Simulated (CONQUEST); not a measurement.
**Geometry relaxation, with input and output: Ti2O**

System: Ti2O (P1, 6 atoms in the cell).
Method: Kohn-Sham DFT of a periodic cell, AM05, PseudoDojo NC PBE (CONQUEST 1.3).

The structure derives from an entry of the Crystallography Open Database. The run did not end well. It belongs to a series of runs on one base structure; here: atoms moved at random by about 0.02 A.

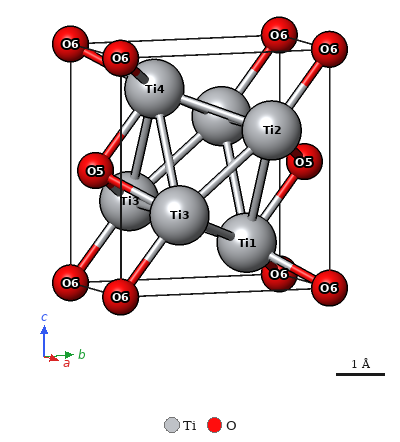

Figure 1. The input geometry (ball-and-stick view of the cell of the calculation, seen slightly off an axis; atoms are numbered from 1 in the order of the input).

**Input**
```
IO.Title Ti2O
IO.Coordinates coords.dat
IO.FractionalAtomicCoords T
IO.Iprint 2
IO.Iprint_init 1
General.NumberOfSpecies 2
General.PseudopotentialType hamann
General.FunctionalType -120135
General.DifferentFunctional T
AtomMove.TypeOfRun cg
AtomMove.FullStress T
Grid.GridCutoff 120
DM.SolutionMethod diagon
Diag.MPMesh T
Diag.GammaCentred T
Diag.MPMeshX 5
Diag.MPMeshY 3
Diag.MPMeshZ 3
Diag.kT 0.00099223
minE.SCTolerance 1e-6
Basis.MultisiteSF T
Multisite.LFD T
Multisite.Smear T
SC.MaxIters 100
IO.AtomChargeOutput T
AtomMove.NumSteps 30
AtomMove.WriteExtXYZ T
AtomMove.OutputFreq 1
AtomMove.WriteXSF F
AtomMove.MaxForceTol 1e-3
AtomMove.CGLineMin backtrack
IO.DumpChargeDensity T
IO.DumpTotPot T
%block ChemicalSpeciesLabel
1 47.880 Ti
2 16.000 O
%endblock
%block Ti
Atom.NumberOfSupports 10
Atom.MultisiteRange 8
Atom.LFDRange 8
%endblock
%block O
Atom.NumberOfSupports 4
Atom.MultisiteRange 8
Atom.LFDRange 8
%endblock
```

Hardware: 1 thread of Intel Xeon (Granite Rapids), 64 GiB of memory available, shared host.

Launch command:
```bash
Conquest
```

**The program's output**
```
Simulation cell dimensions:     5.5169 a0 x     8.9063 a0 x     9.5555 a0

      Atomic coordinates (a0)
         Atom         X         Y         Z  Species
            1    2.7572    6.4306    1.6303        1
            2    5.5157    6.4306    6.4081        1
            3    0.0371    2.4804    3.1720        1
            4    2.7956    2.4804    7.9498        1
            5    2.7580    8.8942    4.7777        2
            6    5.5164    8.8942    9.5554        2

         Monkhorst-Pack mesh:   5 x   3 x   3 gamma-centred
        This calculation includes non-local pseudopotentials,
         with a maximum core radius of      8.22691935

    Job title: Ti2O
    Job to be run: CG atomic relaxation

    Ground state search:
      Support functions represented with PAO basis
      Multi-site SFs used with local filter diagonalisation
      Non-spin-polarised electrons
      Solving for the K matrix using diagonalisation
      Using Fermi-Dirac smearing

    Integration grid size:     32 x   48 x   48

    Integration grid spacing:  0.172 a0 x 0.186 a0 x 0.199 a0

    Number of species:  2
    --------------------------------------------------------
    |   #  mass (au)  Charge (e)  SF Rad (a0)  NSF  Label  |
    --------------------------------------------------------
    |   1     47.880      12.000       16.227   10  Ti     |
    |   2     16.000       6.000       12.914    4  O      |
    --------------------------------------------------------

          PAOs are contracted to multi-site support functions
          SCF tolerance:                 0.00000100
          SCF iterations:               100

    LibXC version:  6. 2. 2
    Using the GGA functional Armiento & Mattsson 05
    Using the GGA functional Armiento & Mattsson 05

           radial cut-off to be used is taken to be max PAO cut-off radius for this species:    8.226919

           greatest ang. mom. for making density from PAOs:  2

           radial cut-off to be used is taken to be max PAO cut-off radius for this species:    4.914330

           greatest ang. mom. for making density from PAOs:  2
    Minimum blocs/proc is     1152. Maximum blocs/proc is     1152
    set_atom_dens: In set_atomic_density, electrons :      60.000000000000
 matrix_size & matrix_size_padH =           48          48
    Init_SFcoeff: Time for making initial multi-site SF coeffficients:         216.06796900 ms

    Screened ion int: energy:    -207.558759234374 Ha

    cg_run: starting relaxation with backtracking line minimisation
    cg_run: Tolerance:   0.0010 Ha/a0 Maximum steps:   30
      PulayMixSC: Starting Pulay mixing, A_up =  0.500 A_dn =  0.500
      PulayMixSC: Spin non-polarised calculation.
          Harris-Foulkes Energy            :      -270.026061422583268 Ha
          Free Energy (E-TS)               :      -270.026320488143313 Ha
      PulayMixSC: Pulay iteration     1 residual:              0.36522E-02
          Harris-Foulkes Energy            :      -269.980395830308737 Ha
          Free Energy (E-TS)               :      -269.980546168451326 Ha
      PulayMixSC: Pulay iteration     2 residual:              0.24846E-02
          Harris-Foulkes Energy            :      -269.957506029506533 Ha
          Free Energy (E-TS)               :      -269.957692434728528 Ha
      PulayMixSC: Pulay iteration     3 residual:              0.11106E-02
          Harris-Foulkes Energy            :      -269.957734271533752 Ha
          Free Energy (E-TS)               :      -269.957978928651698 Ha
      PulayMixSC: Pulay iteration     4 residual:              0.11547E-02
          Harris-Foulkes Energy            :      -269.955132180108592 Ha
          Free Energy (E-TS)               :      -269.955311554238165 Ha
      PulayMixSC: Pulay iteration     5 residual:              0.69450E-03
          Harris-Foulkes Energy            :      -269.953469683046706 Ha
          Free Energy (E-TS)               :      -269.953628216188292 Ha
      PulayMixSC: Pulay iteration     6 residual:              0.70153E-04
          Harris-Foulkes Energy            :      -269.953443177777331 Ha
          Free Energy (E-TS)               :      -269.953602350993265 Ha
      PulayMixSC: Pulay iteration     7 residual:              0.74250E-05
          Harris-Foulkes Energy            :      -269.953447398233834 Ha
          Free Energy (E-TS)               :      -269.953606740772670 Ha
      PulayMixSC: Pulay iteration     8 residual:              0.21917E-05
          Harris-Foulkes Energy            :      -269.953447299654272 Ha
          Free Energy (E-TS)               :      -269.953606750133190 Ha
      PulayMixSC: Pulay iteration     9 residual:              0.11375E-05
          Harris-Foulkes Energy            :      -269.953448314683271 Ha
          Free Energy (E-TS)               :      -269.953607745842021 Ha
      PulayMixSC: Pulay iteration    10 residual:              0.14149E-06
      PulayMixSC: Reached SCF tolerance of  0.14149E-06 after     10 iterations
      | Number of electrons      =        60.000009
      | GS Energy as E-(1/2)TS   =      -269.953528030262646 Ha
      | Free Energy as E-TS      =      -269.953607745842021 Ha
      |* Harris-Foulkes energy   =      -269.953448314683271 Ha
      |* DFT total energy        =      -269.953448314606760 Ha

      force: Forces on atoms (Ha/a0)
      force:  Atom   X              Y              Z
      force:     1   0.0004599394   0.0236686702  -0.0017886189
      force:     2   0.0004599394   0.0236686701  -0.0017886189
      force:     3  -0.0019825089  -0.0255210141   0.0006219399
      force:     4  -0.0019825089  -0.0255210141   0.0006219401
      force:     5   0.0015392432   0.0015995676   0.0012227239
      force:     6   0.0015392432   0.0015995677   0.0012227239

      force: Maximum force :        0.02552101(Ha/a0) on atom         3 in y direction
      force: Force Residual:        0.02021286 Ha/a0
      force: Total stress:         -8.80273975     0.13137813     0.20697351 GPa
                             0.14898715   -16.52498058    -0.16381457
                             0.21042637    -0.23837029    -8.69312312
      force: Average pressure:     11.34028115 GPa

      get_E_and_F: Change in energy during last step of electronic optimisation: -0.10150E-05

    GeomOpt - Iter:    0 MaxF:   0.02552101 Ha/a0 E:    -269.95344831 Ha dE:     0.00000000 Ha

    cg_run: gamma =   0.00000000
      back_lm: Initial energy is      -269.953448 Ha
      PulayMixSC: Starting Pulay mixing, A_up =  0.500 A_dn =  0.500
      PulayMixSC: Spin non-polarised calculation.
          Harris-Foulkes Energy            :      -269.955401658912990 Ha
          Free Energy (E-TS)               :      -269.955531237945024 Ha
[... 43 further cycles ...]
      PulayMixSC: Pulay iteration     3 residual:              0.14234E-06
      PulayMixSC: Reached SCF tolerance of  0.14234E-06 after      3 iterations
      | Number of electrons      =        60.000008
      | GS Energy as E-(1/2)TS   =      -269.955520046736353 Ha
      | Free Energy as E-TS      =      -269.955585291897648 Ha
      |* Harris-Foulkes energy   =      -269.955454801575115 Ha
      |* DFT total energy        =      -269.955454801252017 Ha
      get_E_and_F: Change in energy during last step of electronic optimisation:  0.59195E-06
      PulayMixSC: Starting Pulay mixing, A_up =  0.500 A_dn =  0.500
      PulayMixSC: Spin non-polarised calculation.
          Harris-Foulkes Energy            :      -269.955458195052586 Ha
          Free Energy (E-TS)               :      -269.955588670436953 Ha
      PulayMixSC: Pulay iteration     1 residual:              0.28897E-05
          Harris-Foulkes Energy            :      -269.955458315053932 Ha
          Free Energy (E-TS)               :      -269.955588752106394 Ha
      PulayMixSC: Pulay iteration     2 residual:              0.14055E-04
          Harris-Foulkes Energy            :      -269.955457681280166 Ha
          Free Energy (E-TS)               :      -269.955588148220897 Ha
      PulayMixSC: Pulay iteration     3 residual:              0.40000E-07
      PulayMixSC: Reached SCF tolerance of  0.40000E-07 after      3 iterations
      | Number of electrons      =        60.000008
      | GS Energy as E-(1/2)TS   =      -269.955522914750532 Ha
      | Free Energy as E-TS      =      -269.955588148220897 Ha
      |* Harris-Foulkes energy   =      -269.955457681280166 Ha
      |* DFT total energy        =      -269.955457681253733 Ha
      get_E_and_F: Change in energy during last step of electronic optimisation:  0.63377E-06
      PulayMixSC: Starting Pulay mixing, A_up =  0.500 A_dn =  0.500
      PulayMixSC: Spin non-polarised calculation.
          Harris-Foulkes Energy            :      -269.955459252559365 Ha
          Free Energy (E-TS)               :      -269.955589718381361 Ha
      PulayMixSC: Pulay iteration     1 residual:              0.28972E-05
          Harris-Foulkes Energy            :      -269.955459456625874 Ha
          Free Energy (E-TS)               :      -269.955589883773030 Ha
      PulayMixSC: Pulay iteration     2 residual:              0.14095E-04
          Harris-Foulkes Energy            :      -269.955459076419174 Ha
          Free Energy (E-TS)               :      -269.955589534129899 Ha
      PulayMixSC: Pulay iteration     3 residual:              0.32549E-07
      PulayMixSC: Reached SCF tolerance of  0.32549E-07 after      3 iterations
      | Number of electrons      =        60.000008
      | GS Energy as E-(1/2)TS   =      -269.955524305274537 Ha
      | Free Energy as E-TS      =      -269.955589534129899 Ha
      |* Harris-Foulkes energy   =      -269.955459076419174 Ha
      |* DFT total energy        =      -269.955459076397005 Ha
      get_E_and_F: Change in energy during last step of electronic optimisation:  0.38021E-06
      PulayMixSC: Starting Pulay mixing, A_up =  0.500 A_dn =  0.500
      PulayMixSC: Spin non-polarised calculation.
          Harris-Foulkes Energy            :      -269.955459741781112 Ha
          Free Energy (E-TS)               :      -269.955590203913914 Ha
      PulayMixSC: Pulay iteration     1 residual:              0.29005E-05
          Harris-Foulkes Energy            :      -269.955460236859437 Ha
          Free Energy (E-TS)               :      -269.955590660529367 Ha
      PulayMixSC: Pulay iteration     2 residual:              0.14111E-04
          Harris-Foulkes Energy            :      -269.955459319583383 Ha
          Free Energy (E-TS)               :      -269.955589773225881 Ha
      PulayMixSC: Pulay iteration     3 residual:              0.44054E-07
      PulayMixSC: Reached SCF tolerance of  0.44054E-07 after      3 iterations
      | Number of electrons      =        60.000008
      | GS Energy as E-(1/2)TS   =      -269.955524546404604 Ha
      | Free Energy as E-TS      =      -269.955589773225881 Ha
      |* Harris-Foulkes energy   =      -269.955459319583383 Ha
      |* DFT total energy        =      -269.955459319544104 Ha
      get_E_and_F: Change in energy during last step of electronic optimisation:  0.91728E-06

WARNING: Electronic structure dE is similar to atom movement dE; increase tolerance      0.000000917276      0.000000827077

  Error in process    1
  Failed to reduce energy in backtrack_linemin.  Final step size:       0.000024698530

MPI_ABORT
```

**File coords.dat**
```
    5.5168664482     0.0000000000     0.0000000000
    0.0000000000     8.9062792254     0.0000000000
    0.0000000000     0.0000000000     9.5554929876
6
  0.4997850000   0.7220290000   0.1706170000 1 T T T
  0.9997850000   0.7220290000   0.6706170000 1 T T T
  0.0067300000   0.2785010000   0.3319600000 1 T T T
  0.5067300000   0.2785010000   0.8319600000 1 T T T
  0.4999165000   0.9986470000   0.4999945000 2 T T T
  0.9999165000   0.9986470000   0.9999945000 2 T T T
```

**File coord_next.dat**
```
      5.51686644820000005      0.00000000000000000      0.00000000000000000
      0.00000000000000000      8.90627922540000050      0.00000000000000000
      0.00000000000000000      0.00000000000000000      9.55549298759999921
       6
      0.49986838922117266      0.72468593437784812      0.17042978030584058     1  T  T  T
      0.99986838922123467      0.72468593436326612      0.67042978030223332     1  T  T  T
      0.00637056398787350      0.27563604668649705      0.33202509891010840     1  T  T  T
      0.50637056398796687      0.27563604668712771      0.83202509892867405     1  T  T  T
      0.50019554810976885      0.99882661168775655      0.50012247891893535     2  T  T  T
      0.00019554810962841      0.99882661168880049      0.00012247891867751     2  T  T  T
```

**Trajectory as extended XYZ (Å, eV, eV/Å), 2 frames, from step=0 to step=1**
```
6
Lattice="2.9194 0.0000 0.0000 0.0000 4.7130 0.0000 0.0000 0.0000 5.0565" Properties=species:S:1:pos:R:3:forces:R:3 step=0 energy=-7345.80755
Ti    1.4591    3.4029    0.8627    0.0237   1.2171  -0.0920
Ti    2.9188    3.4029    3.3910    0.0237   1.2171  -0.0920
Ti    0.0196    1.3126    1.6786   -0.1019  -1.3123   0.0320
Ti    1.4793    1.3126    4.2068   -0.1019  -1.3123   0.0320
O     1.4595    4.7066    2.5282    0.0792   0.0823   0.0629
O     2.9192    4.7066    5.0565    0.0792   0.0823   0.0629
6
Lattice="2.9194 0.0000 0.0000 0.0000 4.7130 0.0000 0.0000 0.0000 5.0565" Properties=species:S:1:pos:R:3:forces:R:3 step=1 energy=-7345.86229
Ti    1.4593    3.4154    0.8618    0.0687  -3.3574  -0.2278
Ti    2.9190    3.4154    3.3901    0.0687  -3.3574  -0.2278
Ti    0.0186    1.2991    1.6789   -0.2876   3.1467   0.0715
Ti    1.4783    1.2991    4.2072   -0.2876   3.1467   0.0715
O     1.4603    4.7075    2.5289    0.1452   0.0664   0.1132
O     0.0006    4.7075    0.0006    0.1452   0.0664   0.1132
```

**What the run reported**

| quantity | value |
| --- | --- |
| outcome | ended with an error |
| space group (tolerance 0.01 Å) | P1 (1) |
| final volume | 69.57 Å³ |
| final cell | a = 2.919 Å, b = 4.713 Å, c = 5.057 Å, α = 90.00°, β = 90.00°, γ = 90.00° |
| wall time | 8.1 min |
| peak memory | 1 GiB |

**Diagnosis**

The run ended with an error. Further notes kept with the run: Error: Failed to reduce energy in backtrack_linemin.  Final step size:       0.000024698530; read_and_write: Functional in input file differs to pseudopotential but proceeding: -120135 101; back_lm:: Electronic structure dE is similar to atom movement dE; increase tolerance 0.000000917276 0.000000827077. Points of doubt noted for this run: potential of other functional; small atomic basis.
